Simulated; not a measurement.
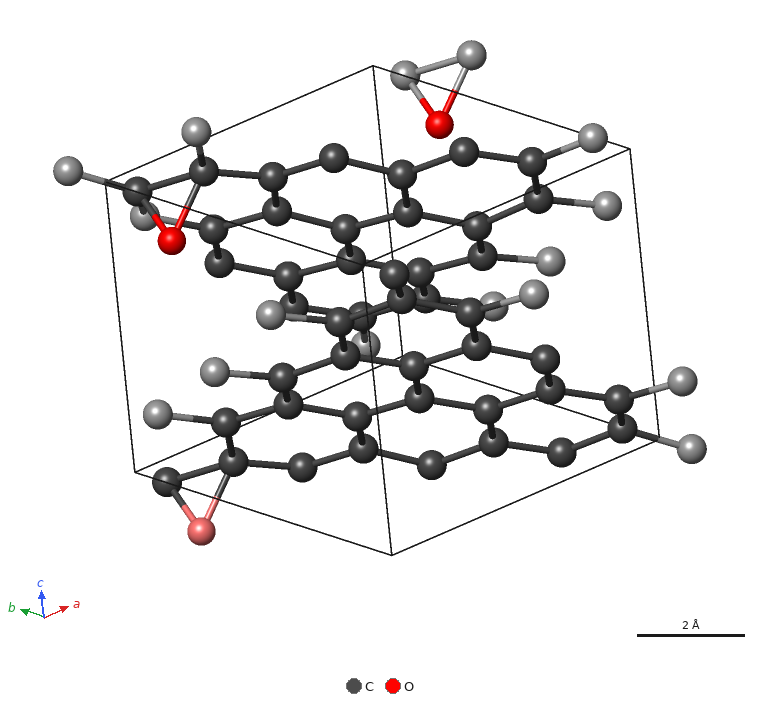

The input geometry (ball-and-stick view of the cell of the calculation, seen at an oblique angle; neighbours outside the cell are drawn fainter). An atom can appear more than once, as a periodic image. Near neighbours in the periodic cell (some may lie outside the picture): C has 3 C at 1.40 to 1.46 Å; C has 3 C at 1.46 to 1.51 Å and 1 O at 1.43 to 1.44 Å; O has 2 C at 1.43 to 1.44 Å.

**Run report: C₃₂O, nudged elastic band (part 1 of 3)**

System: C₃₂O (defect cell, 33 atoms in the cell).
Method: DFT PBE+D3(BJ), scalar-relativistic, plane waves, PAW, no spin polarisation.

The structure derives from a Materials Project entry. It belongs to a series of runs on one base structure; here: climbing-image band for the jump of O by 1.08 A.

Input file
```yaml
crystal:
  lattice:
    - [5.6709571555, 0.0, -3.4026574436]
    - [-2.867743478, -4.9298468454, -3.3594911955]
    - [-2.867743478, 4.9298468454, -3.3594911955]
  atoms:
    - { symbol: C, position: [0.4172739, 0.0425328162, 0.5414302787] }
    - { symbol: C, position: [0.656082804, 0.7806886462, 0.5311035947] }
    - { symbol: C, position: [0.8980320495, 0.5221216969, 0.5223834038] }
    - { symbol: C, position: [0.4161279047, 0.2924548626, 0.2911215618] }
    - { symbol: C, position: [0.165312384, 0.2907925618, 0.5391992255] }
    - { symbol: C, position: [0.6664408609, 0.0425359025, 0.2922681891] }
    - { symbol: C, position: [0.9168716311, 0.7903504447, 0.2924295259] }
    - { symbol: C, position: [0.4211881364, 0.5440993341, 0.0438656735] }
    - { symbol: C, position: [0.1689086184, 0.5441298968, 0.2962051589] }
    - { symbol: C, position: [0.6641741676, 0.2907713722, 0.0402877926] }
    - { symbol: C, position: [0.9202266852, 0.0549650968, 0.0528817855] }
    - { symbol: C, position: [0.4174071431, 0.790325178, 0.7918308889] }
    - { symbol: C, position: [0.1601158058, 0.7789761061, 0.0351236779] }
    - { symbol: C, position: [0.6472723141, 0.5220473622, 0.7729962044] }
    - { symbol: C, position: [0.9079965402, 0.2844578787, 0.7830089338] }
    - { symbol: C, position: [0.1779169836, 0.0549776383, 0.7952079466] }
    - { symbol: C, position: [0.5804304801, 0.9553229346, 0.4554356329] }
    - { symbol: C, position: [0.8212646543, 0.6956754182, 0.4465041344] }
    - { symbol: C, position: [0.0760994966, 0.4516827423, 0.4523465743] }
    - { symbol: C, position: [0.5835591391, 0.2092274131, 0.2086765332] }
    - { symbol: C, position: [0.3336891395, 0.2092371701, 0.4585697213] }
    - { symbol: C, position: [0.8369389955, 0.9639836799, 0.2120752749] }
    - { symbol: C, position: [0.08691229, 0.7109445059, 0.2193906305] }
    - { symbol: C, position: [0.5772777964, 0.4516254337, 0.9510609604] }
    - { symbol: C, position: [0.3365525413, 0.4610817463, 0.2115362479] }
    - { symbol: C, position: [0.8336329656, 0.2119261031, 0.9607163796] }
    - { symbol: C, position: [0.0740811586, 0.9575451374, 0.949084209] }
    - { symbol: C, position: [0.5714197466, 0.6956197407, 0.696228003] }
    - { symbol: C, position: [0.3443961396, 0.7109358992, 0.9618818654] }
    - { symbol: C, position: [0.8103668256, 0.4334235294, 0.6854266355] }
    - { symbol: C, position: [0.085730594, 0.2119397745, 0.7086367275] }
    - { symbol: C, position: [0.3370768198, 0.9639635091, 0.7119111714] }
    - { symbol: O, position: [0.99472839, 0.7503209241, 0.8699847193] }
basis:
  ecutwfc: 420
  xc_grid: 2
kpoints:
  mp_grid: { grid: [2, 2, 2], shift: [0.5, 0.5, 0.5] }
hamiltonian:
  xc: pbe
  dispersion: d3bj
scf:
  occupations: { method: gaussian, width: 0.02 }
output:
  forces: true
neb:
  images: 5
  f_tol: 0.05
  max_iterations: 70
  order_check: false
  final_atoms:
    - { symbol: C, position: [0.4195695199, 0.0445643671, 0.5446770654] }
    - { symbol: C, position: [0.6629231802, 0.7880888286, 0.5360364909] }
    - { symbol: C, position: [0.9259188414, 0.550915791, 0.5424548626] }
    - { symbol: C, position: [0.4164408609, 0.2913234668, 0.2907725869] }
    - { symbol: C, position: [0.1630610045, 0.2879247251, 0.5360163201] }
    - { symbol: C, position: [0.6663108605, 0.0414302787, 0.2907628299] }
    - { symbol: C, position: [0.914269406, 0.7913632725, 0.2880602255] }
    - { symbol: C, position: [0.4227222036, 0.5489390396, 0.0483745663] }
    - { symbol: C, position: [0.1663670344, 0.5392836204, 0.2880738969] }
    - { symbol: C, position: [0.6634474587, 0.2884637521, 0.0389182537] }
    - { symbol: C, position: [0.9239005034, 0.0476534257, 0.0483172577] }
    - { symbol: C, position: [0.4285802534, 0.803771997, 0.8043802593] }
    - { symbol: C, position: [0.1896331744, 0.8145733645, 0.0665764706] }
    - { symbol: C, position: [0.6556038604, 0.5381181346, 0.7890641008] }
    - { symbol: C, position: [0.91308771, 0.2806093695, 0.7890554941] }
    - { symbol: C, position: [0.1787353457, 0.0534958656, 0.8043245818] }
    - { symbol: C, position: [0.5827261, 0.9585697213, 0.4574671838] }
    - { symbol: C, position: [0.8220830164, 0.7047920534, 0.4450223617] }
    - { symbol: C, position: [0.0797733148, 0.4471182145, 0.4450349032] }
    - { symbol: C, position: [0.5838720953, 0.2088784382, 0.2075451374] }
    - { symbol: C, position: [0.3335591391, 0.2077318109, 0.4574640975] }
    - { symbol: C, position: [0.834687616, 0.9608007745, 0.2092074382] }
    - { symbol: C, position: [0.0920034598, 0.7169910662, 0.2155421213] }
    - { symbol: C, position: [0.5788118636, 0.4561343265, 0.9559006659] }
    - { symbol: C, position: [0.3358258324, 0.4597122074, 0.2092286278] }
    - { symbol: C, position: [0.8310913816, 0.2037948411, 0.9558701032] }
    - { symbol: C, position: [0.1019679505, 0.9776165962, 0.9778783031] }
    - { symbol: C, position: [0.5825928569, 0.7081691111, 0.709674822] }
    - { symbol: C, position: [0.3527276859, 0.7270037956, 0.9779526378] }
    - { symbol: C, position: [0.8398841942, 0.4648763221, 0.7210238939] }
    - { symbol: C, position: [0.0831283689, 0.2075704741, 0.7096495553] }
    - { symbol: C, position: [0.343917196, 0.9688964053, 0.7193113538] }
    - { symbol: O, position: [1.00527161, 0.6300152807, 0.7496790759] }
```

Launch command:
```bash
dft run input.yaml --threads 4 --pin off --max-ram 10240MiB --backend cpu --events-out ev --progress --plain --runs-dir out
```

Log
```
Warning: neb: disabling space-group detection — the band's intermediate images generally break the endpoint symmetry, so no spatial operation reduces the k-mesh or symmetrises the density, except that a semilocal band can use its path's symmetry ahead of convergence; time reversal is kept, so that k and −k are solved as one point where they differ and the mesh holds both, and exact exchange and, on two spinor components, a DFT+U term hold to it where the run has them: on two components no moment then forms, and a state that bears one, which a typed moment (crystal.atoms[].spin; refused beside efield: under a hybrid functional) reaches, can lie lower, under hf by electronvolts; crystal.symmetry.detect: false (a key that needs symmetry detection or time reversal refuses this as the deck is read) with time_reversal: false beside it drops time reversal too
Engine: dft, x86_64-unknown-linux-gnu
Pseudopotentials: kind: paw
Pseudopotential: C, paw, valence charge 4, recommended cutoff 420 eV (normal), C.paw
Pseudopotential: O, paw, valence charge 6, recommended cutoff 420 eV (normal), O.paw
Functional definition: PBE
  parameter kappa = 0.804
  parameter beta = 0.06672455060314922
  exchange = pbe_x(kappa = kappa, mu = beta*pi^2/3)
  correlation = pbe_c(beta = beta)
parallel-image band execution: 4 concurrent image workers
NEB image 0
Crystal: 33 atoms, lattice volume = 284.053 Å³
Basis set: ecut = 420 eV, 5517 PW (Γ), exchange–correlation on 90×90×90 points (8 copies of the dense FFT grid, shifted against one another)
Bands: 100, of which v1, the nominal top of the filled ones, is band 67 counted from 1 (66 counted from 0)
Symmetry: 1 space group operations
k-points: 4 of 8 (time reversal used)
Non-local potential: C, projectors of the file, l = 0: 2, l = 1: 2, l = 2: 1
Non-local potential: O, projectors of the file, l = 0: 2, l = 1: 2, l = 2: 1
PAW form: soft (Blöchl's): semilocal exchange-correlation on the pseudo side does not see the compensation charge
PAW one-centre angular grid: C, 110 points (default); XC on 64 Gauss nodes
PAW one-centre angular grid: O, 110 points (default); XC on 64 Gauss nodes
Initial density: superposition of atomic densities (neutral atoms: chi_scale 0, normalization atom), corrected by the library's trained network
Initial wavefunctions: pseudopotential atomic-orbital guess
Functional: x = pbe(κ = 0.804, μ = 0.2195149727645171), c = pbe(β = 0.06672455060314922)
SCF iter   1: F=—  HF=-8598.030368 eV  |F-HF|=—  |Δ(HF+E_count)|=         —  Δρ=7.39e-3  dr2=1.60e-1  ethr=1.77e-3  ⟨swp⟩=6.0  Hψ=1772  notcnv=0  defer=86
preconditioner: auto → Resta (q_TF=auto, 2.407 Å⁻¹)  ε∞=3.6  [insulator: Δε(μ)=0.719 eV  Ē_g=15.815 eV  σ=0.020 eV  W_gap=1.00  n_scr=74 (ndim 8)  ℏωp=25.5 eV  f_vac=0.012  D(μ)=0.00/eV (n_scr^D=0)  ε∞_Penn≈3.6]
SCF iter   2: F=—  HF=-8597.999321 eV  |F-HF|=—  |Δ(HF+E_count)|=   3.10e-2  Δρ=3.42e-3  dr2=2.08e-2  ethr=1.20e-4  ⟨swp⟩=2.0  Hψ=756  notcnv=0  defer=104
SCF iter   3: F=—  HF=-8597.997171 eV  |F-HF|=—  |Δ(HF+E_count)|=   2.15e-3  Δρ=1.51e-3  dr2=4.82e-3  ethr=1.55e-5  ⟨swp⟩=2.0  Hψ=592  notcnv=0  defer=104
SCF iter   4: F=—  HF=-8597.996820 eV  |F-HF|=—  |Δ(HF+E_count)|=   3.51e-4  Δρ=4.07e-4  dr2=3.29e-4  ethr=3.60e-6  ⟨swp⟩=2.0  Hψ=592  notcnv=0  defer=104
SCF iter   5: F=—  HF=-8597.996877 eV  |F-HF|=—  |Δ(HF+E_count)|=   5.77e-5  Δρ=1.14e-4  dr2=3.00e-5  ethr=2.46e-7  ⟨swp⟩=2.0  Hψ=564  notcnv=0  defer=104
SCF iter   6: F=—  HF=-8597.996662 eV  |F-HF|=—  |Δ(HF+E_count)|=   2.15e-4  Δρ=3.45e-5  dr2=3.84e-6  ethr=2.24e-8  ⟨swp⟩=2.0  Hψ=474  notcnv=0  defer=104
SCF iter   7: F=—  HF=-8597.996664 eV  |F-HF|=—  |Δ(HF+E_count)|=   1.31e-6  Δρ=1.06e-5  dr2=2.82e-7  ethr=2.87e-9  ⟨swp⟩=2.0  Hψ=564  notcnv=0  defer=104
SCF iter   8: F=-8597.996664 eV  HF=-8597.996664 eV  |F-HF|=3.35e-8  |Δ(HF+E_count)|=   3.17e-7  Δρ=5.85e-6  dr2=9.50e-8  ethr=7.46e-11  ⟨swp⟩=4.0  Hψ=1201  notcnv=0
SCF 1 converged in 8 iterations: F = -8597.996664 eV  dr2 = 9.50e-8
  greatest PAW one-centre occupation: 0.882 electrons in one spin orbital (limit 2), on the O atom at site 32 (counted from 0), in its partial waves of l = 0
NSCF: frozen V_eff on 4 k-points
NEB image 6
SCF iter   1: F=—  HF=-8598.030219 eV  |F-HF|=—  |Δ(HF+E_count)|=         —  Δρ=7.39e-3  dr2=1.60e-1  ethr=1.77e-3  ⟨swp⟩=6.0  Hψ=1772  notcnv=0  defer=87
preconditioner: auto → Resta (q_TF=auto, 2.407 Å⁻¹)  ε∞=3.6  [insulator: Δε(μ)=0.719 eV  Ē_g=15.809 eV  σ=0.020 eV  W_gap=1.00  n_scr=74 (ndim 8)  ℏωp=25.5 eV  f_vac=0.012  D(μ)=0.00/eV (n_scr^D=0)  ε∞_Penn≈3.6]
SCF iter   2: F=—  HF=-8597.999175 eV  |F-HF|=—  |Δ(HF+E_count)|=   3.10e-2  Δρ=3.42e-3  dr2=2.08e-2  ethr=1.20e-4  ⟨swp⟩=2.0  Hψ=756  notcnv=0  defer=104
SCF iter   3: F=—  HF=-8597.997024 eV  |F-HF|=—  |Δ(HF+E_count)|=   2.15e-3  Δρ=1.51e-3  dr2=4.81e-3  ethr=1.55e-5  ⟨swp⟩=2.0  Hψ=592  notcnv=0  defer=104
SCF iter   4: F=—  HF=-8597.996653 eV  |F-HF|=—  |Δ(HF+E_count)|=   3.71e-4  Δρ=4.07e-4  dr2=3.30e-4  ethr=3.59e-6  ⟨swp⟩=2.0  Hψ=592  notcnv=0  defer=104
SCF iter   5: F=—  HF=-8597.996717 eV  |F-HF|=—  |Δ(HF+E_count)|=   6.36e-5  Δρ=1.15e-4  dr2=3.02e-5  ethr=2.46e-7  ⟨swp⟩=2.0  Hψ=564  notcnv=0  defer=104
SCF iter   6: F=—  HF=-8597.996662 eV  |F-HF|=—  |Δ(HF+E_count)|=   5.44e-5  Δρ=3.45e-5  dr2=3.80e-6  ethr=2.25e-8  ⟨swp⟩=2.0  Hψ=474  notcnv=0  defer=104
SCF iter   7: F=—  HF=-8597.996664 eV  |F-HF|=—  |Δ(HF+E_count)|=   1.34e-6  Δρ=1.05e-5  dr2=2.76e-7  ethr=2.84e-9  ⟨swp⟩=2.0  Hψ=564  notcnv=0  defer=104
SCF iter   8: F=-8597.996664 eV  HF=-8597.996664 eV  |F-HF|=3.42e-8  |Δ(HF+E_count)|=   3.18e-7  Δρ=5.82e-6  dr2=9.41e-8  ethr=7.46e-11  ⟨swp⟩=4.0  Hψ=1201  notcnv=0
SCF 2 converged in 8 iterations: F = -8597.996664 eV  dr2 = 9.41e-8
[... from here on the iterations of each SCF are left out, up to the last one ...]
NSCF: frozen V_eff on 4 k-points
NEB end point (image 0): max|allowed force component| = 8.499e-3 eV/Å (the criterion of neb.relax_end_points is 1.000e-2)
NEB end point (image 6): max|allowed force component| = 8.501e-3 eV/Å (the criterion of neb.relax_end_points is 1.000e-2)
NEB image 1
preconditioner: auto → Resta (q_TF=auto, 2.407 Å⁻¹)  ε∞=3.6  [insulator: Δε(μ)=0.443 eV  Ē_g=15.683 eV  σ=0.020 eV  W_gap=1.00  n_scr=74 (ndim 8)  ℏωp=25.5 eV  f_vac=0.010  D(μ)=0.00/eV (n_scr^D=0)  ε∞_Penn≈3.6]
SCF 3 converged in 7 iterations: F = -8597.562030 eV  dr2 = 5.93e-9
NEB image 2
preconditioner: auto → Resta (q_TF=auto, 2.407 Å⁻¹)  ε∞=3.7  [insulator: Δε(μ)=0.359 eV  Ē_g=15.586 eV  σ=0.020 eV  W_gap=1.00  n_scr=74 (ndim 8)  ℏωp=25.5 eV  f_vac=0.009  D(μ)=0.00/eV (n_scr^D=0)  ε∞_Penn≈3.7]
SCF 4 converged in 7 iterations: F = -8596.839595 eV  dr2 = 7.88e-9
NEB image 3
preconditioner: auto → Resta (q_TF=auto, 2.407 Å⁻¹)  ε∞=3.7  [insulator: Δε(μ)=0.807 eV  Ē_g=15.565 eV  σ=0.020 eV  W_gap=1.00  n_scr=74 (ndim 8)  ℏωp=25.5 eV  f_vac=0.008  D(μ)=0.00/eV (n_scr^D=0)  ε∞_Penn≈3.7]
SCF 5 converged in 7 iterations: F = -8596.540887 eV  dr2 = 6.56e-9
NEB image 4
preconditioner: auto → Resta (q_TF=auto, 2.407 Å⁻¹)  ε∞=3.7  [insulator: Δε(μ)=0.359 eV  Ē_g=15.596 eV  σ=0.020 eV  W_gap=1.00  n_scr=74 (ndim 8)  ℏωp=25.5 eV  f_vac=0.009  D(μ)=0.00/eV (n_scr^D=0)  ε∞_Penn≈3.7]
SCF 6 converged in 7 iterations: F = -8596.839595 eV  dr2 = 8.10e-9
NEB image 5
SCF 7 converged in 7 iterations: F = -8597.562030 eV  dr2 = 6.32e-9
NEB iter   1: max|band force component| = 1.141e0 eV/Å  barrier→ = 1.4558 eV  barrier← = 1.4558 eV  Δτ_max = 0.0663 Å  (51 SCF iters)
NEB image 1
Initial density: handed on by an earlier stage of this run
Initial wavefunctions: those handed on with the density
preconditioner: auto → Resta (q_TF=auto, 2.407 Å⁻¹)  ε∞=3.7  [insulator: Δε(μ)=0.507 eV  Ē_g=15.595 eV  σ=0.020 eV  W_gap=1.00  n_scr=74 (ndim 8)  ℏωp=25.5 eV  f_vac=0.011  D(μ)=0.00/eV (n_scr^D=0)  ε∞_Penn≈3.7]
SCF 8 converged in 8 iterations: F = -8597.737466 eV  dr2 = 7.31e-8
NEB image 2
preconditioner: auto → Resta (q_TF=auto, 2.407 Å⁻¹)  ε∞=3.7  [insulator: Δε(μ)=0.320 eV  Ē_g=15.486 eV  σ=0.020 eV  W_gap=1.00  n_scr=74 (ndim 8)  ℏωp=25.5 eV  f_vac=0.010  D(μ)=0.00/eV (n_scr^D=0)  ε∞_Penn≈3.7]
SCF 9 converged in 6 iterations: F = -8597.004141 eV  dr2 = 4.56e-8
NEB image 3
preconditioner: auto → Resta (q_TF=auto, 2.407 Å⁻¹)  ε∞=3.7  [insulator: Δε(μ)=0.786 eV  Ē_g=15.439 eV  σ=0.020 eV  W_gap=1.00  n_scr=74 (ndim 8)  ℏωp=25.5 eV  f_vac=0.009  D(μ)=0.00/eV (n_scr^D=0)  ε∞_Penn≈3.7]
SCF 10 converged in 6 iterations: F = -8596.624569 eV  dr2 = 5.32e-8
NEB image 4
SCF 11 converged in 6 iterations: F = -8597.004141 eV  dr2 = 6.06e-8
NEB image 5
SCF 12 converged in 8 iterations: F = -8597.737466 eV  dr2 = 7.22e-8
NEB iter   2: max|band force component| = 9.944e-1 eV/Å  barrier→ = 1.3721 eV  barrier← = 1.3721 eV  Δτ_max = 0.0996 Å  (34 SCF iters)
[... from here on the SCF iterations and repeated set-up lines of each step are left out, up to the last step ...]
NEB image 1
SCF 13 converged in 6 iterations: F = -8597.871131 eV  dr2 = 7.47e-8
NEB image 2
SCF 14 converged in 7 iterations: F = -8597.140939 eV  dr2 = 4.53e-9
NEB image 3
SCF 15 converged in 6 iterations: F = -8596.693047 eV  dr2 = 6.14e-8
NEB image 4
SCF 16 converged in 7 iterations: F = -8597.140921 eV  dr2 = 5.35e-9
NEB image 5
SCF 17 converged in 6 iterations: F = -8597.871122 eV  dr2 = 7.50e-8
NEB iter   3: max|band force component| = 5.344e-1 eV/Å  barrier→ = 1.3036 eV  barrier← = 1.3036 eV  Δτ_max = 0.2000 Å  (32 SCF iters)
NEB image 1
SCF 18 converged in 6 iterations: F = -8597.718475 eV  dr2 = 2.96e-8
NEB image 2
SCF 19 converged in 7 iterations: F = -8597.063868 eV  dr2 = 2.34e-8
NEB image 3
SCF 20 converged in 7 iterations: F = -8596.742335 eV  dr2 = 1.46e-8
NEB image 4
SCF 21 converged in 7 iterations: F = -8597.063867 eV  dr2 = 2.31e-8
NEB image 5
SCF 22 converged in 6 iterations: F = -8597.718471 eV  dr2 = 2.97e-8
NEB iter   4: max|band force component| = 8.313e-1 eV/Å  barrier→ = 1.2543 eV  barrier← = 1.2543 eV  Δτ_max = 0.0863 Å  (33 SCF iters)
NEB image 1
SCF 23 converged in 6 iterations: F = -8597.755899 eV  dr2 = 5.87e-9
NEB image 2
SCF 24 converged in 7 iterations: F = -8597.134137 eV  dr2 = 3.44e-9
```

Timing: a run of the PBE+D3(BJ) path search behind this (33 atoms in its input) needed 10 min on 4 threads of AMD EPYC (Zen 3), with a peak memory of 1.4 GiB. The host was shared, and the program was a development build.
